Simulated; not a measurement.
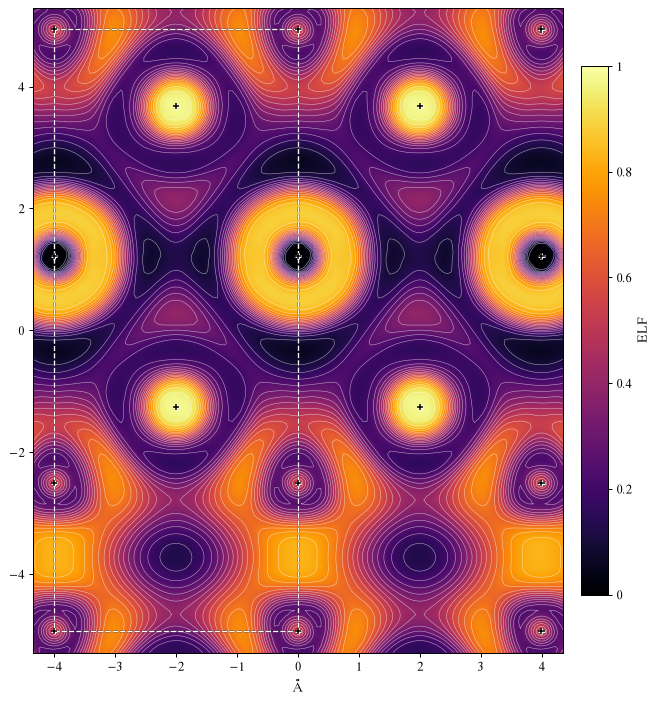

The electron localisation function on a plane through atoms (crosses mark nuclei in the plane).

Theory: DFT, PAW plane waves, PBE.

Candidates:
A. CrCuSe₂, a = 3.70 Å, b = 3.70 Å, c = 19.51 Å, α = 90.00°, β = 90.00°, γ = 120.00°. Space group R3m; not relaxed (largest force 0.8 eV/Å); computed pressure about −5 GPa in this cell; computed without spin polarisation.
B. SrBiAu, a = 4.78 Å, b = 4.78 Å, c = 9.04 Å, α = 90.00°, β = 90.00°, γ = 120.00°. Space group P6₃/mmc; built by placing these elements on a known structure type; computed pressure about 10 GPa in this cell.
C. CeCo₂Si₂, a = 4.00 Å, b = 4.00 Å, c = 9.88 Å, α = 90.00°, β = 90.00°, γ = 90.00°. Space group I4/mmm; not relaxed (largest force 1.0 eV/Å); computed pressure about −7 GPa in this cell; computed without spin polarisation; no Hubbard U on the f states and no spin–orbit coupling.

Q: Which candidate gave the map?

A: Candidate C: CeCo₂Si₂ on the (010) plane of the conventional cell, which holds Si, Ce and Co. Co–Si (2.36 Å): the ELF peaks at about 0.70 in the valence shell of Si, 0.9 Å from its nucleus, and is about 0.45 at the midpoint. Si–Si (2.43 Å): the ELF peaks at about 0.85 between the atoms.

Time and hardware: 3 timed runs behind this (inputs of 4 to 6 atoms) needed 35 to 86 s of wall time each, on one thread of Intel Xeon 6975P-C (Granite Rapids), where recorded. Some hosts were shared, so the times are rough. The program was a development build.
